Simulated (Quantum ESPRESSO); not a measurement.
# Energy of TaRu along an even scaling of the cell

System: TaRu (2 atoms in the cell).
Method: Kohn-Sham DFT of a periodic cell, PBE, SSSP 1.3 efficiency PBE, no spin polarisation (Quantum ESPRESSO 7.5).

The 7 runs differ only in the geometry, by an even scaling of the cell at fixed fractional positions. The structure derives from a Materials Project entry.

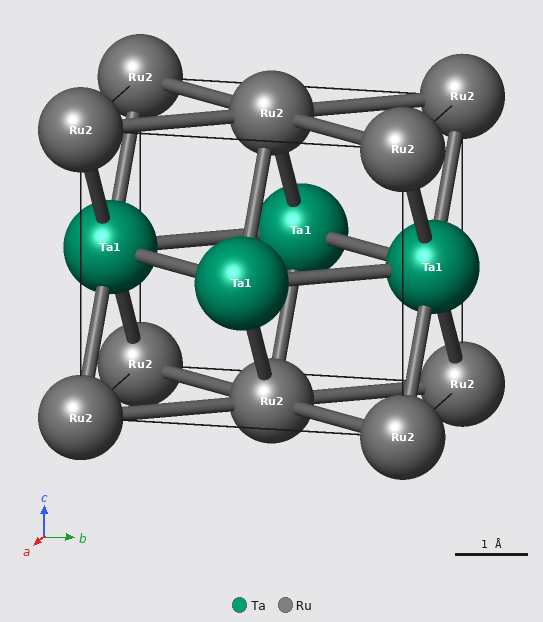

Figure 1. The structure of run 4 (ball-and-stick view of the cell 2 times as large as that of the calculation, set on its symmetry axes, seen slightly off an axis; atoms are numbered from 1 in the order of the input). An atom can appear more than once, as a periodic image.

## Input of run 4
```
&CONTROL
  calculation = 'scf'
  prefix = 'pwscf'
  outdir = './tmp'
  pseudo_dir = './pseudo'
  tprnfor = .true.
  tstress = .true.
  disk_io = 'nowf'
/
&SYSTEM
  ibrav = 0
  nat = 2
  ntyp = 2
  ecutwfc = 60
  ecutrho = 440
  nbnd = 22
  occupations = 'smearing'
  smearing = 'fd'
  degauss = 0.00367493
/
&ELECTRONS
  conv_thr = 4d-10
  electron_maxstep = 120
  mixing_beta = 0.5
/
ATOMIC_SPECIES
Ta   180.9479 Ta_pbe_v1.uspp.F.UPF
Ru   101.0700 Ru_ONCV_PBE-1.0.oncvpsp.upf
CELL_PARAMETERS angstrom
   1.6541220000   -2.3416130000    0.0000000000
   1.6541220000    2.3416130000    0.0000000000
   0.0000000000    0.0000000000    4.1624230000
ATOMIC_POSITIONS crystal
Ta     0.5000000000    0.5000000000    0.5000000000
Ru     0.0000000000    0.0000000000    0.0000000000
K_POINTS automatic
10 10 7 0 0 0
```

Command:
```bash
OMP_NUM_THREADS=1 pw.x -in pw.in > pw.out
```

Run 3 differs from it as follows:
```diff
-   1.6541220000   -2.3416130000    0.0000000000
-   1.6541220000    2.3416130000    0.0000000000
-   0.0000000000    0.0000000000    4.1624230000
+   1.6430201756   -2.3258970030    0.0000000000
+   1.6430201756    2.3258970030    0.0000000000
+   0.0000000000    0.0000000000    4.1344864334
```

## Results, with one run withheld

```tsv
run	volume per atom (Å³)	free energy per atom, from the lowest run given (meV)	pressure (GPa)
1	15.155	42.64	15.86
2	15.477	16.94	9.63
3	15.800	?	?
4	16.122	0.00	−0.99
5	16.445	6.47	−5.51
6	16.767	21.55	−9.56
7	17.090	44.38	−13.20
```

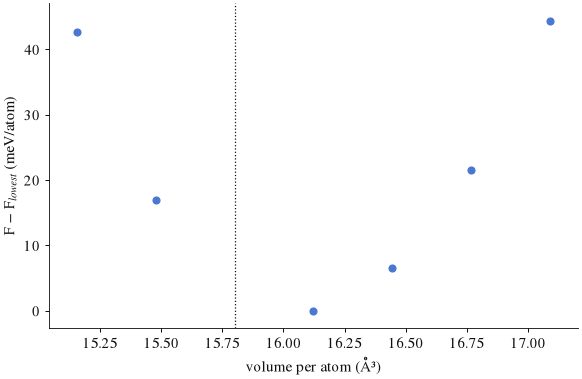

Figure 2. Free energy per atom of the runs given; the dotted line marks run 3.

Fit the runs given and predict run 3.

A cubic polynomial in V^(−2/3) (the Birch–Murnaghan form), fitted to the 6 runs given, misses them by at most 0.01 meV per atom. With x = V^(−2/3) − 0.15650 Å⁻², it reads F = 0.20914 − 1312.9 x + 1.1036e+06 x² + 1.4398e+06 x³ (meV per atom). At run 3 it gives 3.11 meV per atom, and the run itself gives 3.13. The slope of the fit gives a pressure −dF/dV of 4.10 GPa there, and the run prints 4.03 GPa. The two needn't agree exactly: the fit is approximate, and the printed stress is taken on a finite basis. The fit has its minimum at 16.061 Å³ per atom, where V d²F/dV² gives 242 GPa. Cell shape and fractional positions are held, so this is the stiffness under even scaling; the relaxed bulk modulus wasn't computed.

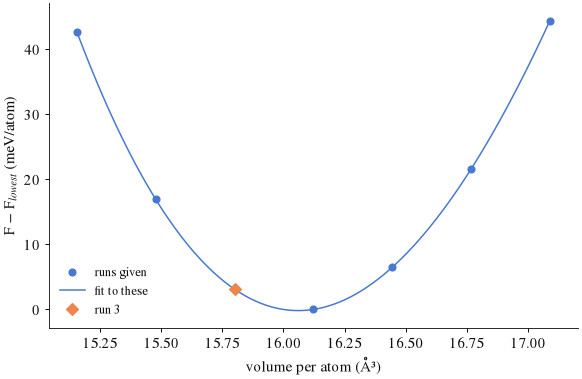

Figure 3. The fit and the withheld run.

## Some lines of the output (run 3)
```
[...]
     total energy              =    -330.24443521 Ry
     total energy              =    -330.08718766 Ry
     total energy              =    -330.44471935 Ry
     total energy              =    -330.44588651 Ry
     total energy              =    -330.44615290 Ry
     total energy              =    -330.44615578 Ry
     total energy              =    -330.44615762 Ry
     total energy              =    -330.44615774 Ry
     total energy              =    -330.44615775 Ry
     the Fermi energy is    21.2178 ev
!    total energy              =    -330.44615775 Ry
     The total energy is F=E-TS. E is the sum of the following terms:
     Computing stress (Cartesian axis) and pressure
          total   stress  (Ry/bohr**3)                   (kbar)     P=       40.33
```

Notes on the run: negative rho. Spin–orbit coupling is left out, which matters for Ta.

Run times: 7 timed runs behind this (PBE single point; inputs of 2 atoms) took 40 to 46 s of wall time each (median 41 s), on one thread of Intel Xeon Platinum 8488C (Sapphire Rapids). The hosts were shared, so the times are rough.
